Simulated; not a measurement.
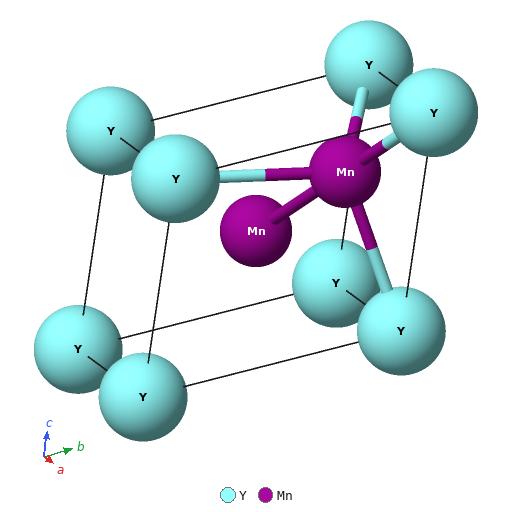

System: YMn₂, space group F-43m (No. 216). The picture shows the cell.

Starting cell:
```yaml
crystal:
  lattice:
    - [0.00000, 3.23017, 3.23017]
    - [3.23017, 0.00000, 3.23017]
    - [3.23017, 3.23017, 0.00000]
  atoms:
    - { symbol: Y, position: [0.00000, 0.00000, 0.00000] }
    - { symbol: Mn, position: [0.50000, 0.50000, 0.50000] }
    - { symbol: Mn, position: [0.75000, 0.75000, 0.75000] }
```

One of the inputs:
```
crystal:
  lattice:
    - [0.0, 3.230169, 3.230169]
    - [3.230169, 0.0, 3.230169]
    - [3.230169, 3.230169, 0.0]
  atoms:
    - { symbol: "Y", position: [0.0, 0.0, 0.0] }
    - { symbol: Mn, position: [0.5, 0.5, 0.5], spin: 4.0 }
    - { symbol: Mn, position: [0.75, 0.75, 0.75], spin: 4.0 }
basis:
  ecutwfc: 420
kpoints:
  mp_grid: { grid: [12, 12, 12] }
hamiltonian:
  xc: pbe
scf:
  occupations: { method: gaussian, width: 0.1 }
  lower_state_search: "off"
output:
  forces: true
  stress: true
  eigenvalues: true
  populations: true
magnetization:
  spin_polarized: true
relax:
  adjacent_minimum: "off"
  f_tol: 0.01
  max_steps: 60
  cell: { stress_tol: 0.05 }
```

Launched with:
```bash
dft run input.yaml --threads 1 --pin off --max-ram 2560MiB --backend cpu --events-out ev --progress --plain --runs-dir out
```

How it was computed, with an electronic-structure code: several magnetic starts of one crystal ranked with cell and atoms relaxed in each order, signs over the magnetic atoms (u up, d down); plane-wave DFT of a periodic cell. Level: PBE.

cell charge 0 e; exact exchange fraction 0; dispersion correction none; potentials PAW default; wave cutoff 420 eV; k mesh 12x12x12; occupation rule Gaussian; occupation width 0.1 eV.

Key: 1 = non-magnetic; 2 = ferromagnetic; 3 = antiferromagnetic (signs ud).

Predict the energy above the lowest of each magnetic start.

No. 3 ended ferrimagnetic. Among these starts the lowest is no. 3; the next, no. 2, is 165 meV/atom higher. In rising order: no. 3 (0), no. 2 (165), no. 1 (187), in meV/atom. The largest site moment, in μB, is 0.000 for no. 1, 3.608 for no. 2 and 3.469 for no. 3. The final order is non-magnetic for no. 1, ferromagnetic for no. 2 and ferrimagnetic for no. 3.

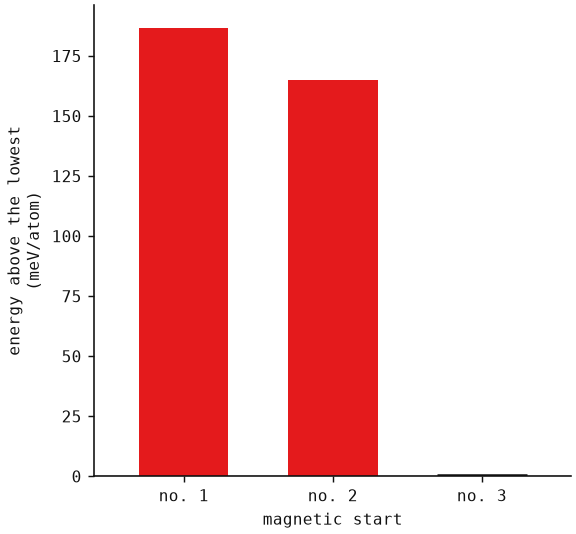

Timing: 3 timed runs behind this (PBE cell relaxation; inputs of 3 atoms) needed 80 s to 2.9 min of wall time each, on one thread of Arm Neoverse V1. The hosts were shared, so the times are rough. The program was a development build.
